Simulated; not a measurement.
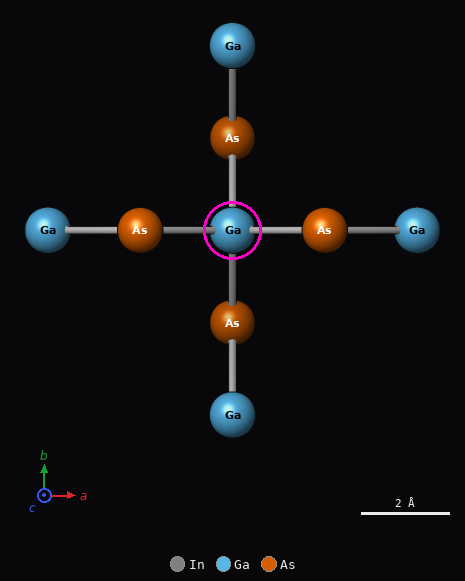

Perfect InGaAs$_{2}$. A ball-and-stick model of the atoms within 4.6 Å of one point, in a slice 3.4 Å thick across the line of sight, seen along the c axis.

Level of theory: DFT PBE, scalar-relativistic, plane waves, PAW. (plane-wave cutoff 420 eV; k-point mesh 3 × 3 × 3; occupations gaussian; smearing width 0.1 eV; no spin polarisation) The cell is small and the k-mesh coarse, so the numbers are rough. The axes drawn are those of the host's conventional cell.

A gallium atom is replaced by aluminium at the ringed place, in charge state 0. The supercell has 32 sites, and the atoms are relaxed at the host's cell.

> Predict the relaxed surroundings of the defect.

In the host the Ga atom has 4 As at 2.52 Å; the Al atom ends with 4 As at 2.51 Å. Of the host's atoms, an arsenic atom moves furthest from its site, by 0.01 Å. At a tolerance of 0.02 Å the relaxed supercell has space group I-42m.

The relaxed defect, seen from the same direction:

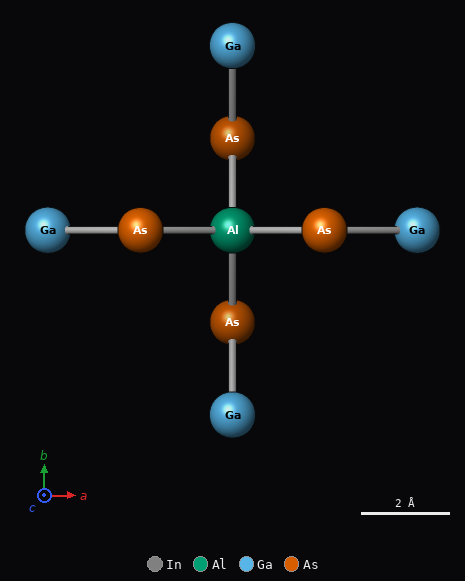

Wall-clock times with 32 atoms in the input, where recorded: PBE single point, 57 s on 4 threads of Intel Xeon Platinum 8259CL (Skylake/Cascade Lake); PBE relaxation, 2.9 min on 4 threads of Arm Neoverse V2. Each time covers all that its run computed. The machines were shared with other jobs. The program was a development build.
